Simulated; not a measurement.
Read the following structure.

Space group I-42d (No. 122). a = 5.730 Å, b = 5.730 Å, c = 10.315 Å, α = 90.00°, β = 90.00°, γ = 90.00°
```json
{"atom": "Mg", "site": "4b", "symmetry": "-4..", "x": "0.5000", "y": "0.5000", "z": "0.0000"}
{"atom": "Si", "site": "4a", "symmetry": "-4..", "x": "0.0000", "y": "0.0000", "z": "0.0000"}
{"atom": "P", "site": "8d", "symmetry": ".2.", "x": "0.2078", "y": "0.2500", "z": "0.1250"}
```

> Say what kind of structure these coordinates give.

Its composition is MgSiP2. Its lattice is body-centred tetragonal, its space group I-42d (No. 122). Prototype: chalcopyrite. Content of the cell: 4 Mg, 4 Si, 8 P (Z = 4). The Mg atoms are each bonded to four P in a distorted tetrahedral arrangement at 2.55 Å. Si sits among four P in a tetrahedral arrangement at 2.27 Å. Each P has two Mg and two Si in a distorted tetrahedral arrangement (2.55 Å to Mg, 2.27 Å to Si). The bonds build a three-dimensional framework.

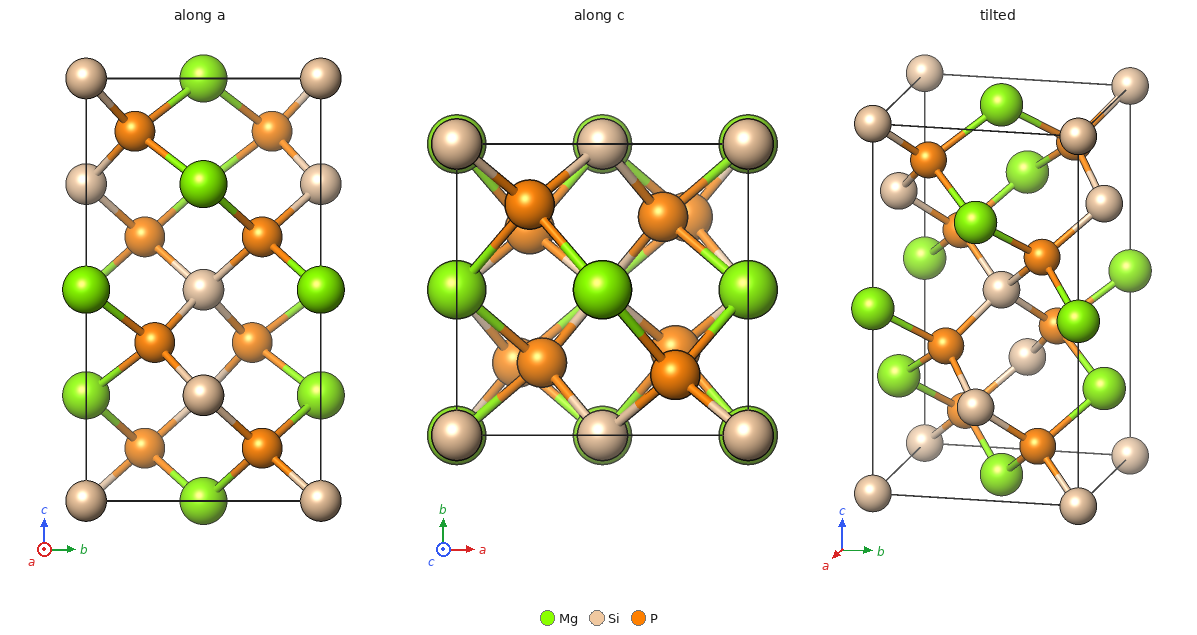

The crystal in a ball-and-stick representation, seen along the a axis, along the c axis and slightly off an axis. One conventional unit cell is outlined, and atoms on its boundary appear in each equivalent place.

Origin of the cell: a structure as deposited in the Crystallography Open Database. The geometry comes from a coarse first relaxation with the program, DFT PBE, scalar-relativistic, plane waves, PAW.

A run of the PBE cell relaxation behind this (8 atoms in its input) needed 24 s of wall time on 2 threads of Intel Xeon Platinum 8488C (Sapphire Rapids), with a peak memory of 0.56 GiB. The command was `dft run input.yaml --threads 2 --pin off --max-ram 5120MiB --backend cpu --events-out ev --progress --plain --runs-dir out`. The host was shared, and the program was a development build.
